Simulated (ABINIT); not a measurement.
**Oneshot calculation, with input and output: MoS2 (part 1 of 2)**

The run: oneshot calculation of MoS2 (P6₃/mmc, 6 atoms in the cell). Method and program: Kohn-Sham DFT of a periodic cell, PBE, PseudoDojo NC SR PBE v0.4.1 standard (ABINIT 10.8.3).

The structure derives from an entry of the Crystallography Open Database. The run did not end well.

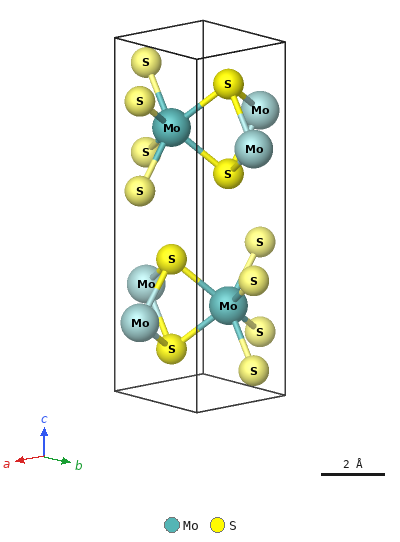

*The input geometry (ball-and-stick view of the cell of the calculation, seen at an oblique angle; neighbours outside the cell are drawn fainter). An atom can appear more than once, as a periodic image.*

Near neighbours in the periodic cell (some may lie outside the picture): Mo has 6 S at 2.41 Å; S has 3 Mo at 2.41 Å.

## Input
```
# Datasets
ndtset 3

# Pseudopotentials
pp_dirpath "./"
pseudos "Mo.upf, S.upf"

# Structure
acell 3*1.0
rprim
     5.9885420889     0.0000000000     0.0000000000
    -2.9942710445     5.1862295807     0.0000000000
     0.0000000000     0.0000000000    23.2889847599
ntypat 2
znucl 42 16
natom 6
typat 1 1 2 2 2 2
xred
            2/3            1/3            3/4
            1/3            2/3            1/4
            2/3            1/3   0.3770000000
            1/3            2/3   0.8770000000
            2/3            1/3   0.1230000000
            1/3            2/3   0.6230000000

# Plane-wave basis
ecut 1088.455450 eV

# k points
kptopt 1
ngkpt 6 6 2
nshiftk 1
shiftk 0.0 0.0 0.0
istwfk *1

# Exchange and correlation
ixc 11

# Bands and occupations
occopt 1

# SCF cycle
nstep 80
diemac 6.0

# Output
iomode 3
prteig 0
prtebands 0

# Dataset 1: ground state
nband1 26
tolvrs1 1.0e-12
prtden1 1
prtwf1 0

# Dataset 2: empty bands at fixed density
iscf2 -2
getden2 1
nband2 38
nbdbuf2 4
tolwfr2 1.0e-12
nstep2 120
prtden2 0

# Dataset 3: self-energy
optdriver3 4
getwfk3 2
nband3 34
ecutsigx3 40.0
ecutwfn3 40.0
symsigma3 1
gwcalctyp3 15
ixc_sigma3 41
getden3 1
fftgw3 01
gw_qprange3 -30
```

Hardware: 1 thread of Intel Xeon @ 2.90GHz (Ice Lake), 32 GiB of memory available, shared host.

Launched with:
```bash
abinit run.abi > log 2>&1
```

## What the program printed
```
.Version 10.8.3 of ABINIT
 DATASET    1 : space group P6_3/m m c (#194); Bravais hP (primitive hexag.)
================================================================================
 Values of the parameters that define the memory need for DATASET  1.
     intxc =       0    ionmov =       0      iscf =       7    lmnmax =       6
     lnmax =       6     mgfft =     135  mpssoang =       3    mqgrid =    6631
     natom =       6  nloc_mem =       1    nspden =       1   nspinor =       1
    nsppol =       1      nsym =      24    n1xccc =    2501    ntypat =       2
    occopt =       1   xclevel =       2
       mpw =        8814          nfft =      174960          nkpt =          14
================================================================================
================================================================================

 DATASET    2 : space group P6_3/m m c (#194); Bravais hP (primitive hexag.)
================================================================================
 Values of the parameters that define the memory need for DATASET  2.
     intxc =       0    ionmov =       0      iscf =      -2    lmnmax =       6
     lnmax =       6     mgfft =     135  mpssoang =       3    mqgrid =    6631
     natom =       6  nloc_mem =       1    nspden =       1   nspinor =       1
    nsppol =       1      nsym =      24    n1xccc =    2501    ntypat =       2
    occopt =       1   xclevel =       2
       mpw =        8814          nfft =      174960          nkpt =          14
================================================================================
================================================================================

 DATASET    3 : space group P6_3/m m c (#194); Bravais hP (primitive hexag.)
================================================================================
 Values of the parameters that define the memory need for DATASET  3.
     intxc =       0    ionmov =       0      iscf =       7    lmnmax =       6
     lnmax =       6     mgfft =     135  mpssoang =       3    mqgrid =    6631
     natom =       6  nloc_mem =       1    nspden =       1   nspinor =       1
    nsppol =       1      nsym =      24    n1xccc =    2501    ntypat =       2
    occopt =       1   xclevel =       2
       mpw =        8814          nfft =      174960          nkpt =          14
================================================================================
================================================================================

--------------------------------------------------------------------------------
------------- Echo of variables that govern the present computation ------------
--------------------------------------------------------------------------------
 -outvars: echo values of preprocessed input variables --------
            acell      1.0000000000E+00  1.0000000000E+00  1.0000000000E+00 Bohr
              amu      9.59400000E+01  3.20660000E+01
           diemac      6.00000000E+00
             ecut1     4.00000000E+01 Hartree
             ecut2     4.00000000E+01 Hartree
             ecut3     4.00000000E+01 Hartree
         ecutsigx1     0.00000000E+00 Hartree
         ecutsigx2     0.00000000E+00 Hartree
         ecutsigx3     4.00000000E+01 Hartree
          ecutwfn1     0.00000000E+00 Hartree
          ecutwfn2     0.00000000E+00 Hartree
          ecutwfn3     4.00000000E+01 Hartree
            fftgw1         21
            fftgw2         21
            fftgw3          1
           getden1          0
           getden2          1
           getden3          1
           getwfk1          0
           getwfk2          0
           getwfk3          2
        gwcalctyp1          0
        gwcalctyp2          0
        gwcalctyp3         15
       gw_qprange1          0
       gw_qprange2          0
       gw_qprange3        -30
             iscf1          7
             iscf2         -2
             iscf3          7
              ixc          11
        ixc_sigma1          1
        ixc_sigma2          1
        ixc_sigma3         41
           jdtset        1    2    3
                       outvar_i_n : Printing only first  50 k-points.
         kptrlatt        6    0    0      0    6    0      0    0    2
          kptrlen      3.59312525E+01
            natom           6
            nband1         26
            nband2         38
            nband3         34
          nbandhf          26
           nbdbuf1          0
           nbdbuf2          4
           nbdbuf3          0
           ndtset           3
            ngfft          36      36     135
             nkpt          14
           nkpthf          72
          npwsigx1          0
          npwsigx2          0
          npwsigx3       8761
            nstep1         80
            nstep2        120
            nstep3         80
             nsym          24
           ntypat           2
        optdriver1          0
        optdriver2          0
        optdriver3          4
           prtden1          1
           prtden2          0
           prtden3          1
        prtebands           0
           prteig           0
            prtwf1          0
            prtwf2          1
            prtwf3          1
            rprim      5.9885420889E+00  0.0000000000E+00  0.0000000000E+00
                      -2.9942710445E+00  5.1862295807E+00  0.0000000000E+00
                       0.0000000000E+00  0.0000000000E+00  2.3288984760E+01
          spgroup         194
           tolvrs1     1.00000000E-12
           tolvrs2     0.00000000E+00
           tolvrs3     0.00000000E+00
           tolwfr1     0.00000000E+00
           tolwfr2     1.00000000E-12
           tolwfr3     0.00000000E+00
            typat      1  1  2  2  2  2
          usefock1          0
          usefock2          0
          usefock3          1
           xangst      1.5844999989E+00  9.1481150092E-01  9.2429999937E+00
                      -1.7639085367E-11  1.8296230018E+00  3.0809999979E+00
                       1.5844999989E+00  9.1481150092E-01  4.6461479969E+00
                      -1.7639085367E-11  1.8296230018E+00  1.0808147993E+01
                       1.5844999989E+00  9.1481150092E-01  1.5158519990E+00
                      -1.7639085367E-11  1.8296230018E+00  7.6778519948E+00
            xcart      2.9942710444E+00  1.7287431936E+00  1.7466738570E+01
                      -3.3333040456E-11  3.4574863871E+00  5.8222461900E+00
                       2.9942710444E+00  1.7287431936E+00  8.7799472545E+00
                      -3.3333040456E-11  3.4574863871E+00  2.0424439634E+01
                       2.9942710444E+00  1.7287431936E+00  2.8645451255E+00
                      -3.3333040456E-11  3.4574863871E+00  1.4509037505E+01
             xred      6.6666666667E-01  3.3333333333E-01  7.5000000000E-01
                       3.3333333333E-01  6.6666666667E-01  2.5000000000E-01
                       6.6666666667E-01  3.3333333333E-01  3.7700000000E-01
                       3.3333333333E-01  6.6666666667E-01  8.7700000000E-01
                       6.6666666667E-01  3.3333333333E-01  1.2300000000E-01
                       3.3333333333E-01  6.6666666667E-01  6.2300000000E-01
            znucl       42.00000   16.00000

================================================================================

 chkinp: Checking input parameters for consistency, jdtset=   1.

 chkinp: Checking input parameters for consistency, jdtset=   2.

 chkinp: Checking input parameters for consistency, jdtset=   3.

================================================================================
== DATASET  1 ==================================================================

--- !DatasetInfo
iteration_state: {dtset: 1, }
dimensions: {natom: 6, nkpt: 14, mband: 26, nsppol: 1, nspinor: 1, nspden: 1, mpw: 8814, }
cutoff_energies: {ecut:  40.0, pawecutdg:  -1.0, }
electrons: {nelect:   5.20000000E+01, charge:   0.00000000E+00, occopt:   1.00000000E+00, tsmear:   1.00000000E-02, }
meta: {optdriver: 0, ionmov: 0, optcell: 0, iscf: 7, paral_kgb: 0, }
...

 Exchange-correlation functional for the present dataset will be:
  GGA: Perdew-Burke-Ernzerhof functional - ixc=11
  J.P.Perdew, K.Burke, M.Ernzerhof, PRL 77, 3865 (1996)

 Real(R)+Recip(G) space primitive vectors, cartesian coordinates (Bohr,Bohr^-1):
 R(1)=  5.9885421  0.0000000  0.0000000  G(1)=  0.1669856  0.0964092  0.0000000
 R(2)= -2.9942710  5.1862296  0.0000000  G(2)=  0.0000000  0.1928183  0.0000000
 R(3)=  0.0000000  0.0000000 23.2889848  G(3)=  0.0000000  0.0000000  0.0429388
 Unit cell volume ucvol=  7.2330822E+02 bohr^3
 Angles (23,13,12)=  9.00000000E+01  9.00000000E+01  1.20000000E+02 degrees

 getcut: wavevector=  0.0000  0.0000  0.0000  ngfft=  36  36 135
         ecut(hartree)=     40.000   => boxcut(ratio)=   2.02097

--- Pseudopotential description ------------------------------------------------
- pspini: atom type   1  psp file is ./Mo.upf
  42.00000  14.00000  171031                  znucl, zion, pspdat
12 -101130 2 -1 1640                          pspcod,pspxc,lmax,lloc,mmax
     nproj     2     2     2

- pspini: atom type   2  psp file is ./S.upf
  16.00000   6.00000  171031                  znucl, zion, pspdat
12 -101130 2 -1 1146                          pspcod,pspxc,lmax,lloc,mmax
     nproj     2     2     2

   3.53531033E+03                                ecore*ucvol(ha*bohr**3)
--------------------------------------------------------------------------------

================================================================================

--- !BeginCycle
iteration_state: {dtset: 1, }
solver: {iscf: 7, nstep: 80, nline: 4, wfoptalg: 0, }
tolerances: {tolvrs: 1.00E-12, }
...

     iter   Etot(hartree)      deltaE(h)  residm     vres2
 ETOT  1  -183.89845218965    -1.839E+02 9.959E-02 5.900E+03
 ETOT  2  -179.28564093036     4.613E+00 6.673E-02 7.002E+04
 ETOT  3  -184.82053236773    -5.535E+00 6.288E-02 5.931E+02
 ETOT  4  -184.89160152486    -7.107E-02 7.245E-03 5.583E+01
 ETOT  5  -184.89555218773    -3.951E-03 2.873E-04 1.589E+01
 ETOT  6  -184.89645839624    -9.062E-04 9.114E-05 6.178E-01
 ETOT  7  -184.89658015281    -1.218E-04 1.060E-05 5.000E-02
 ETOT  8  -184.89659026332    -1.011E-05 8.393E-06 8.850E-03
 ETOT  9  -184.89659215719    -1.894E-06 1.028E-06 1.942E-03
 ETOT 10  -184.89659260354    -4.463E-07 7.441E-07 9.079E-05
 ETOT 11  -184.89659269949    -9.596E-08 1.232E-07 3.103E-05
 ETOT 12  -184.89659272672    -2.723E-08 7.303E-08 2.765E-06
 ETOT 13  -184.89659273413    -7.411E-09 1.503E-08 4.434E-06
 ETOT 14  -184.89659273661    -2.479E-09 9.036E-09 6.836E-07
 ETOT 15  -184.89659273732    -7.051E-10 1.850E-09 7.129E-07
 ETOT 16  -184.89659273758    -2.595E-10 1.111E-09 1.518E-07
 ETOT 17  -184.89659273766    -8.177E-11 2.295E-10 9.571E-10
 ETOT 18  -184.89659273768    -2.373E-11 1.371E-10 2.136E-09
 ETOT 19  -184.89659273768     1.279E-12 2.839E-11 5.105E-09
 ETOT 20  -184.89659273769    -1.353E-11 1.697E-11 4.192E-11
 ETOT 21  -184.89659273769     3.979E-13 3.524E-12 5.732E-11
 ETOT 22  -184.89659273768     9.436E-12 2.093E-12 8.497E-11
 ETOT 23  -184.89659273769    -8.185E-12 4.386E-13 2.411E-12
 ETOT 24  -184.89659273770    -5.230E-12 2.570E-13 1.685E-12
 ETOT 25  -184.89659273770    -5.684E-14 5.454E-14 3.340E-13

 At SCF step   25       vres2   =  3.34E-13 < tolvrs=  1.00E-12 =>converged.

 Cartesian components of stress tensor (hartree/bohr^3)
  sigma(1 1)= -6.43092704E-05  sigma(3 2)=  0.00000000E+00
  sigma(2 2)= -6.43092706E-05  sigma(3 1)=  0.00000000E+00
  sigma(3 3)= -7.91577345E-05  sigma(2 1)=  6.45262259E-14
```
